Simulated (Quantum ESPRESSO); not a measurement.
# Electronic-structure run of CsPbBr3 (part 1 of 2)

- system: CsPbBr3 (5 atoms in the cell)
- method: Kohn-Sham DFT of a periodic cell, LDA, GBRV 1.5 LDA, no spin polarisation (Quantum ESPRESSO 7.5)

The structure derives from an entry of the Crystallography Open Database.

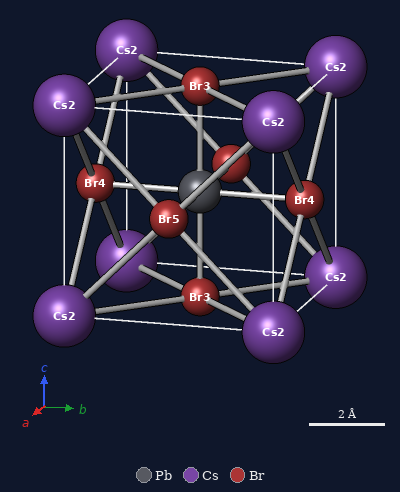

Figure 1. The input geometry (ball-and-stick view of the cell of the calculation, seen slightly off an axis; atoms are numbered from 1 in the order of the input). An atom can appear more than once, as a periodic image.

## The input
```
&CONTROL
  calculation = 'scf'
  prefix = 'pwscf'
  outdir = './tmp'
  pseudo_dir = './pseudo'
  tprnfor = .true.
  tstress = .true.
  disk_io = 'low'
/
&SYSTEM
  ibrav = 0
  nat = 5
  ntyp = 3
  ecutwfc = 45
  ecutrho = 360
  nbnd = 31
  occupations = 'smearing'
  smearing = 'fd'
  degauss = 0.00367493
/
&ELECTRONS
  conv_thr = 1d-09
  electron_maxstep = 120
  mixing_beta = 0.5
/
ATOMIC_SPECIES
Pb   207.2000 pb_lda_v1.uspp.F.UPF
Cs   132.9055 cs_lda_v1.uspp.F.UPF
Br    79.9040 br_lda_v1.4.uspp.F.UPF
CELL_PARAMETERS angstrom
   5.8700000000    0.0000000000    0.0000000000
   0.0000000000    5.8700000000    0.0000000000
   0.0000000000    0.0000000000    5.8700000000
ATOMIC_POSITIONS crystal
Pb     0.5000000000    0.5000000000    0.5000000000
Cs     0.0000000000    0.0000000000    0.0000000000
Br     0.5000000000    0.5000000000    0.0000000000
Br     0.5000000000    0.0000000000    0.5000000000
Br     0.0000000000    0.5000000000    0.5000000000
K_POINTS automatic
5 5 5 0 0 0
```

## File bands_first_try.in
```
&CONTROL
  calculation = 'bands'
  prefix = 'pwscf'
  outdir = './tmp'
  pseudo_dir = './pseudo'
  disk_io = 'low'
  verbosity = 'high'
/
&SYSTEM
  ibrav = 0
  nat = 5
  ntyp = 3
  ecutwfc = 45
  ecutrho = 360
  nbnd = 31
  occupations = 'smearing'
  smearing = 'fd'
  degauss = 0.00367493
/
&ELECTRONS
  conv_thr = 1d-08
  electron_maxstep = 120
  mixing_beta = 0.5
  diago_full_acc = .true.
  startingwfc = 'random'
/
ATOMIC_SPECIES
Pb   207.2000 pb_lda_v1.uspp.F.UPF
Cs   132.9055 cs_lda_v1.uspp.F.UPF
Br    79.9040 br_lda_v1.4.uspp.F.UPF
CELL_PARAMETERS angstrom
   5.8700000000    0.0000000000    0.0000000000
   0.0000000000    5.8700000000    0.0000000000
   0.0000000000    0.0000000000    5.8700000000
ATOMIC_POSITIONS crystal
Pb     0.5000000000    0.5000000000    0.5000000000
Cs     0.0000000000    0.0000000000    0.0000000000
Br     0.5000000000    0.5000000000    0.0000000000
Br     0.5000000000    0.0000000000    0.5000000000
Br     0.0000000000    0.5000000000    0.5000000000
K_POINTS crystal
60
 0.0000000000  0.0000000000  0.0000000000 1
 0.0000000000  0.0714285714  0.0000000000 1
 0.0000000000  0.1428571429  0.0000000000 1
 0.0000000000  0.2142857143  0.0000000000 1
 0.0000000000  0.2857142857  0.0000000000 1
 0.0000000000  0.3571428571  0.0000000000 1
 0.0000000000  0.4285714286  0.0000000000 1
 0.0000000000  0.5000000000  0.0000000000 1
 0.0714285714  0.5000000000  0.0000000000 1
 0.1428571429  0.5000000000  0.0000000000 1
 0.2142857143  0.5000000000  0.0000000000 1
 0.2857142857  0.5000000000  0.0000000000 1
 0.3571428571  0.5000000000  0.0000000000 1
 0.4285714286  0.5000000000  0.0000000000 1
 0.5000000000  0.5000000000  0.0000000000 1
 0.4545454545  0.4545454545  0.0000000000 1
 0.4090909091  0.4090909091  0.0000000000 1
 0.3636363636  0.3636363636  0.0000000000 1
 0.3181818182  0.3181818182  0.0000000000 1
 0.2727272727  0.2727272727  0.0000000000 1
 0.2272727273  0.2272727273  0.0000000000 1
 0.1818181818  0.1818181818  0.0000000000 1
 0.1363636364  0.1363636364  0.0000000000 1
 0.0909090909  0.0909090909  0.0000000000 1
 0.0454545455  0.0454545455  0.0000000000 1
 0.0000000000  0.0000000000  0.0000000000 1
 0.0357142857  0.0357142857  0.0357142857 1
 0.0714285714  0.0714285714  0.0714285714 1
 0.1071428571  0.1071428571  0.1071428571 1
 0.1428571429  0.1428571429  0.1428571429 1
 0.1785714286  0.1785714286  0.1785714286 1
 0.2142857143  0.2142857143  0.2142857143 1
 0.2500000000  0.2500000000  0.2500000000 1
 0.2857142857  0.2857142857  0.2857142857 1
 0.3214285714  0.3214285714  0.3214285714 1
 0.3571428571  0.3571428571  0.3571428571 1
 0.3928571429  0.3928571429  0.3928571429 1
 0.4285714286  0.4285714286  0.4285714286 1
 0.4642857143  0.4642857143  0.4642857143 1
 0.5000000000  0.5000000000  0.5000000000 1
 0.4545454545  0.5000000000  0.4545454545 1
 0.4090909091  0.5000000000  0.4090909091 1
 0.3636363636  0.5000000000  0.3636363636 1
 0.3181818182  0.5000000000  0.3181818182 1
 0.2727272727  0.5000000000  0.2727272727 1
 0.2272727273  0.5000000000  0.2272727273 1
 0.1818181818  0.5000000000  0.1818181818 1
 0.1363636364  0.5000000000  0.1363636364 1
 0.0909090909  0.5000000000  0.0909090909 1
 0.0454545455  0.5000000000  0.0454545455 1
 0.0000000000  0.5000000000  0.0000000000 1
 0.5000000000  0.5000000000  0.0000000000 1
 0.5000000000  0.5000000000  0.0625000000 1
 0.5000000000  0.5000000000  0.1250000000 1
 0.5000000000  0.5000000000  0.1875000000 1
 0.5000000000  0.5000000000  0.2500000000 1
 0.5000000000  0.5000000000  0.3125000000 1
 0.5000000000  0.5000000000  0.3750000000 1
 0.5000000000  0.5000000000  0.4375000000 1
 0.5000000000  0.5000000000  0.5000000000 1
```

## File bands.in
```
&CONTROL
  calculation = 'bands'
  prefix = 'pwscf'
  outdir = './tmp'
  pseudo_dir = './pseudo'
  disk_io = 'low'
  verbosity = 'high'
/
&SYSTEM
  ibrav = 0
  nat = 5
  ntyp = 3
  ecutwfc = 45
  ecutrho = 360
  nbnd = 31
  occupations = 'smearing'
  smearing = 'fd'
  degauss = 0.00367493
/
&ELECTRONS
  conv_thr = 1d-08
  electron_maxstep = 120
  mixing_beta = 0.5
  diago_full_acc = .true.
/
ATOMIC_SPECIES
Pb   207.2000 pb_lda_v1.uspp.F.UPF
Cs   132.9055 cs_lda_v1.uspp.F.UPF
Br    79.9040 br_lda_v1.4.uspp.F.UPF
CELL_PARAMETERS angstrom
   5.8700000000    0.0000000000    0.0000000000
   0.0000000000    5.8700000000    0.0000000000
   0.0000000000    0.0000000000    5.8700000000
ATOMIC_POSITIONS crystal
Pb     0.5000000000    0.5000000000    0.5000000000
Cs     0.0000000000    0.0000000000    0.0000000000
Br     0.5000000000    0.5000000000    0.0000000000
Br     0.5000000000    0.0000000000    0.5000000000
Br     0.0000000000    0.5000000000    0.5000000000
K_POINTS crystal
60
 0.0000000000  0.0000000000  0.0000000000 1
 0.0000000000  0.0714285714  0.0000000000 1
 0.0000000000  0.1428571429  0.0000000000 1
 0.0000000000  0.2142857143  0.0000000000 1
 0.0000000000  0.2857142857  0.0000000000 1
 0.0000000000  0.3571428571  0.0000000000 1
 0.0000000000  0.4285714286  0.0000000000 1
 0.0000000000  0.5000000000  0.0000000000 1
 0.0714285714  0.5000000000  0.0000000000 1
 0.1428571429  0.5000000000  0.0000000000 1
 0.2142857143  0.5000000000  0.0000000000 1
 0.2857142857  0.5000000000  0.0000000000 1
 0.3571428571  0.5000000000  0.0000000000 1
 0.4285714286  0.5000000000  0.0000000000 1
 0.5000000000  0.5000000000  0.0000000000 1
 0.4545454545  0.4545454545  0.0000000000 1
 0.4090909091  0.4090909091  0.0000000000 1
 0.3636363636  0.3636363636  0.0000000000 1
 0.3181818182  0.3181818182  0.0000000000 1
 0.2727272727  0.2727272727  0.0000000000 1
 0.2272727273  0.2272727273  0.0000000000 1
 0.1818181818  0.1818181818  0.0000000000 1
 0.1363636364  0.1363636364  0.0000000000 1
 0.0909090909  0.0909090909  0.0000000000 1
 0.0454545455  0.0454545455  0.0000000000 1
 0.0000000000  0.0000000000  0.0000000000 1
 0.0357142857  0.0357142857  0.0357142857 1
 0.0714285714  0.0714285714  0.0714285714 1
 0.1071428571  0.1071428571  0.1071428571 1
 0.1428571429  0.1428571429  0.1428571429 1
 0.1785714286  0.1785714286  0.1785714286 1
 0.2142857143  0.2142857143  0.2142857143 1
 0.2500000000  0.2500000000  0.2500000000 1
 0.2857142857  0.2857142857  0.2857142857 1
 0.3214285714  0.3214285714  0.3214285714 1
 0.3571428571  0.3571428571  0.3571428571 1
 0.3928571429  0.3928571429  0.3928571429 1
 0.4285714286  0.4285714286  0.4285714286 1
 0.4642857143  0.4642857143  0.4642857143 1
 0.5000000000  0.5000000000  0.5000000000 1
 0.4545454545  0.5000000000  0.4545454545 1
 0.4090909091  0.5000000000  0.4090909091 1
 0.3636363636  0.5000000000  0.3636363636 1
 0.3181818182  0.5000000000  0.3181818182 1
 0.2727272727  0.5000000000  0.2727272727 1
 0.2272727273  0.5000000000  0.2272727273 1
 0.1818181818  0.5000000000  0.1818181818 1
 0.1363636364  0.5000000000  0.1363636364 1
 0.0909090909  0.5000000000  0.0909090909 1
 0.0454545455  0.5000000000  0.0454545455 1
 0.0000000000  0.5000000000  0.0000000000 1
 0.5000000000  0.5000000000  0.0000000000 1
 0.5000000000  0.5000000000  0.0625000000 1
 0.5000000000  0.5000000000  0.1250000000 1
 0.5000000000  0.5000000000  0.1875000000 1
 0.5000000000  0.5000000000  0.2500000000 1
 0.5000000000  0.5000000000  0.3125000000 1
 0.5000000000  0.5000000000  0.3750000000 1
 0.5000000000  0.5000000000  0.4375000000 1
 0.5000000000  0.5000000000  0.5000000000 1
```

Launched with:
```bash
OMP_NUM_THREADS=1 mpirun -n 2 pw.x -nk 2 -in pw.in > pw.out
OMP_NUM_THREADS=1 mpirun -n 2 pw.x -nk 2 -in bands_first_try.in > bands_first_try.out
OMP_NUM_THREADS=1 mpirun -n 2 pw.x -nk 2 -in bands.in > bands.out
```

## The program's output
```
This program is part of the open-source Quantum ESPRESSO suite
     for quantum simulation of materials; please cite
         "P. Giannozzi et al., J. Phys.:Condens. Matter 21 395502 (2009);
         "P. Giannozzi et al., J. Phys.:Condens. Matter 29 465901 (2017);
         "P. Giannozzi et al., J. Chem. Phys. 152 154105 (2020);
          URL
     in publications or presentations arising from this work. More details at

     Message from routine setup:
     using ibrav=0 with symmetry is DISCOURAGED, use correct ibrav instead

     K-points division:     npool     =       2
     Subspace diagonalization in iterative solution of the eigenvalue problem:
     a serial algorithm will be used

     G-vector sticks info
     --------------------
     sticks:   dense  smooth     PW     G-vecs:    dense   smooth      PW
     Sum        3521    1757    497               157563    55707    8289

     Using Slab Decomposition

     bravais-lattice index     =            0
     lattice parameter (alat)  =      11.0927  a.u.
     unit-cell volume          =    1364.9317 (a.u.)^3
     number of atoms/cell      =            5
     number of atomic types    =            3
     number of electrons       =        44.00
     number of Kohn-Sham states=           31
     kinetic-energy cutoff     =      45.0000  Ry
     charge density cutoff     =     360.0000  Ry
     scf convergence threshold =      1.0E-09
     mixing beta               =       0.5000
     number of iterations used =            8  plain     mixing
     Exchange-correlation=  SLA  PZ   NOGX NOGC
                           (   1   1   0   0   0   0   0)

     celldm(1)=  11.092692  celldm(2)=   0.000000  celldm(3)=   0.000000
     celldm(4)=   0.000000  celldm(5)=   0.000000  celldm(6)=   0.000000

     crystal axes: (cart. coord. in units of alat)
               a(1) = (   1.000000   0.000000   0.000000 )
               a(2) = (   0.000000   1.000000   0.000000 )
               a(3) = (   0.000000   0.000000   1.000000 )

     reciprocal axes: (cart. coord. in units 2 pi/alat)
               b(1) = (  1.000000  0.000000  0.000000 )
               b(2) = (  0.000000  1.000000  0.000000 )
               b(3) = (  0.000000  0.000000  1.000000 )

     PseudoPot. # 1 for Pb read from file:
     pb_lda_v1.uspp.F.UPF
     Pseudo is Ultrasoft + core correction, Zval = 14.0
     Generated by new atomic code, or converted to UPF format
     Using radial grid of  899 points,  6 beta functions with:
                l(1) =   0
                l(2) =   0
                l(3) =   1
                l(4) =   1
                l(5) =   2
                l(6) =   2
     Q(r) pseudized with  6 coefficients,  rinner =    1.000   1.000   1.000
                                                       1.000   1.000

     PseudoPot. # 2 for Cs read from file:
     cs_lda_v1.uspp.F.UPF
     Pseudo is Ultrasoft + core correction, Zval =  9.0
     Generated by new atomic code, or converted to UPF format
     Using radial grid of  905 points,  6 beta functions with:
                l(1) =   0
                l(2) =   0
                l(3) =   1
                l(4) =   1
                l(5) =   2
                l(6) =   2
     Q(r) pseudized with  6 coefficients,  rinner =    1.500   1.500   1.500
                                                       1.500   1.500

     PseudoPot. # 3 for Br read from file:
     br_lda_v1.4.uspp.F.UPF
     Pseudo is Ultrasoft + core correction, Zval =  7.0
     Generated by new atomic code, or converted to UPF format
     Using radial grid of  879 points,  6 beta functions with:
                l(1) =   0
                l(2) =   0
                l(3) =   1
                l(4) =   1
                l(5) =   2
                l(6) =   2
     Q(r) pseudized with  8 coefficients,  rinner =    1.100   1.100   1.100
                                                       1.100   1.100

     atomic species   valence    mass     pseudopotential
     Pb               14.00   207.20000     Pb( 1.00)
     Cs                9.00   132.90550     Cs( 1.00)
     Br                7.00    79.90400     Br( 1.00)

     48 Sym. Ops., with inversion, found

   Cartesian axes

     site n.     atom                  positions (alat units)
         1        Pb     tau(   1) = (   0.5000000   0.5000000   0.5000000  )
         2        Cs     tau(   2) = (   0.0000000   0.0000000   0.0000000  )
         3        Br     tau(   3) = (   0.5000000   0.5000000   0.0000000  )
         4        Br     tau(   4) = (   0.5000000   0.0000000   0.5000000  )
         5        Br     tau(   5) = (   0.0000000   0.5000000   0.5000000  )
```

Cost: the LDA band structure behind this (5 atoms in its input) took 2.9 min (wall time) on 2 MPI ranks of Intel Xeon 6975P-C (Granite Rapids). The host was shared, so the time is rough.
